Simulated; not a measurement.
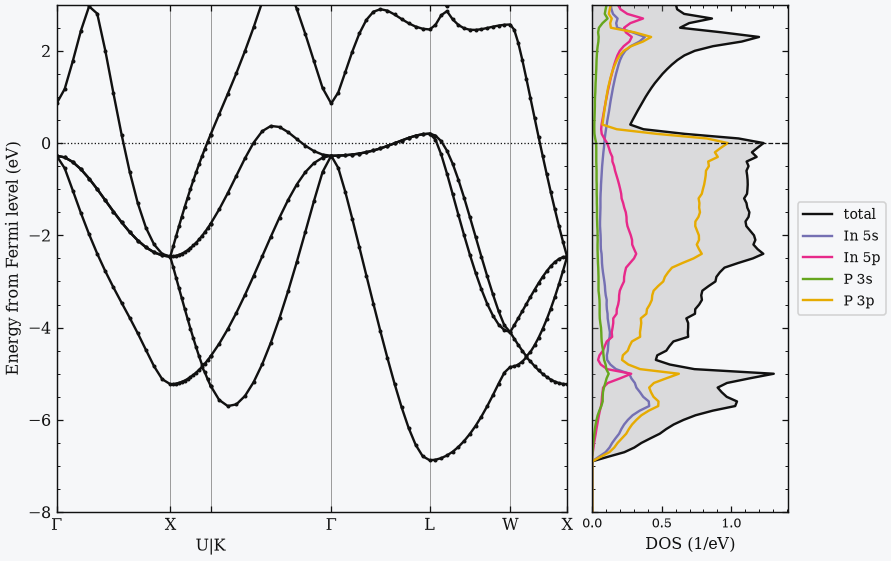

Band structure and density of states. Energies are counted from the Fermi level. The partial curves are projected on Löwdin-orthogonalised atomic shells.

**What lattice type does the k path imply?**

A face-centred cubic lattice: the path Γ–X–U|K–Γ–L–W–X runs through the special points of its Brillouin zone.

Structure: InP, space group Fm-3m (No. 225), 2 atoms in the cell, InP type; a = 3.86 Å, b = 3.86 Å, c = 3.86 Å, α = 60.00°, β = 60.00°, γ = 60.00°.

Method: DFT PBEsol, scalar-relativistic, plane waves, PAW, no spin polarisation, 10×10×10 k mesh, 420 eV cutoff, Gaussian smearing of 0.05 eV.

**Does this material conduct, going by its bands?**

A metal: 3 bands cross the Fermi level along this path.

**What is the density of states at the Fermi level?**

The density of states at the Fermi level isn't well fixed here: it changes fast, and within 0.3 eV it runs from 0.37 to 1.2 per eV and cell.

**Which levels at W lie nearest to the Fermi level?**

At W the nearest levels lie 4.10 eV below and 2.57 eV above the Fermi level.

**On which lines of the path do bands cross the Fermi level?**

Bands cross the Fermi level on every line of the path.

Timing: the PBEsol single point behind this (2 atoms in its input) took 3.3 s of wall time on 4 threads (processor not recorded). The program was a development build.
